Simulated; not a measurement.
K₂PdCl₄ (space group P4/mmm, No. 123): the input geometry of an electronic-structure calculation (not necessarily at equilibrium).

```
Pd Cl K
1.0
     7.05000    0.00000    0.00000
     0.00000    7.05000    0.00000
     0.00000    0.00000    4.10000
Pd Cl K
1 4 2
Direct
  0.00000 0.00000 0.00000
  0.23000 0.23000 0.00000
  0.77000 0.23000 0.00000
  0.77000 0.77000 0.00000
  0.23000 0.77000 0.00000
  0.50000 0.00000 0.50000
  0.00000 0.50000 0.50000
```

Bonds are taken as Cl–K below 3.6 Å and Cl–Pd below 2.6 Å; no other contact counts. Simplification: prune 0- and 1-connected atoms, fold 2-connected ones into links.

What net does this leave?

The result is a trinodal (4,5,8)-connected, three-periodic net: Pd is a 4-connected node; Cl is a 5-connected node; K is an 8-connected node, in the ratio 1:4:2. It is a single net, without interpenetration.

```tsv
node	links	point symbol	coordination sequence
Pd	4	4⁴·6²	4 8 32 54 124 126
Cl	5	4⁸·6²	5 21 36 93 107 214
K	8	4¹⁶·6¹²	8 18 56 70 152 158
```

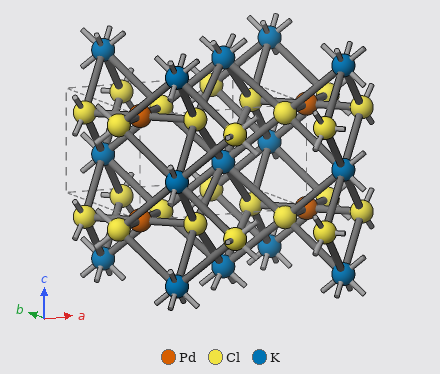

Nodes are coloured by topological kind. Edges to nodes outside the piece are drawn as stubs.

Timing: the calculation behind this (7 atoms in its input) took 6.3 s on 2 threads (processor not recorded). The program was a development build.
